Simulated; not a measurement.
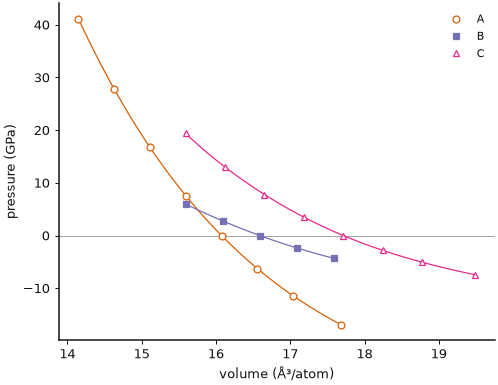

The figure shows the pressure against volume, with one curve for each compound, for InAg₃, ScGa₃ and SnPt₃ (all in space group Pm-3m (No. 221)). The labels are replaced by letters.

How it was computed, with an electronic-structure code: third-order Birch-Murnaghan fit to density functional energies at scaled volumes of the given relaxed cell, shape and atoms relaxed at each volume (as far as symmetry leaves them free); energies count from the fitted minimum; plane waves with PAW datasets, Γ-centred k mesh. Level: PBEsol, no spin polarisation.

- wave cutoff: 420 eV
- k mesh: 10×10×10
- occupations: Gaussian
- smearing width: 0.1 eV

Q: Which letter stands for which compound?

A: A: SnPt3; B: ScGa3; C: InAg3.

Timing: 21 of the runs behind this (inputs of 4 atoms) took 5.4 to 69 s of wall time each (median 15 s), on one thread of various Arm Neoverse and Intel Xeon processors. The hosts were shared, so the times are rough. The program was a development build.
